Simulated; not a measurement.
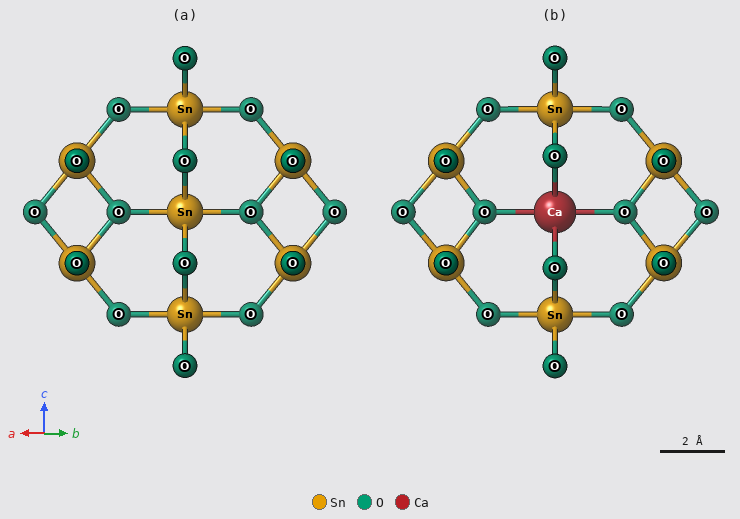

Left: perfect SnO₂. Right: the same region with one point defect, after relaxing the atoms in a supercell of 48 sites. A ball-and-stick model of the atoms within 5.4 Å of one point, in a slice 5.0 Å thick across the line of sight, seen along [110].

Level of theory: DFT PBE, scalar-relativistic, plane waves, PAW. Set-up: plane-wave cutoff 420 eV; k-point mesh 2 × 2 × 2; occupations gaussian; smearing width 0.01 eV; mesh shifted by (0.5, 0.5, 0.5); collinear spin. The cell is small and the k-mesh coarse, so the numbers are rough. A uniform background neutralises the charged cell. The axes drawn are those of the host's conventional cell.

Question: What kind of defect was made?

Answer: A tin atom is replaced by calcium.

The charge state of the cell is −1.

Question: What does the relaxation do around it?

Answer: In the host the Sn atom has 6 O at 2.09 Å; the Ca atom ends with 6 O at 2.22 to 2.25 Å. Of the host's atoms, an oxygen atom moves furthest from its site, by 0.17 Å.

Wall times with 48 atoms in the input, where recorded: PBE single point, 5.1 s on 4 threads of Intel Xeon 6975P-C (Granite Rapids); PBE relaxation, 4.8 min on 4 threads of AMD EPYC 7R43 (Zen 3). Each time covers all that its run computed. The machines were shared with other jobs. The program was a development build.
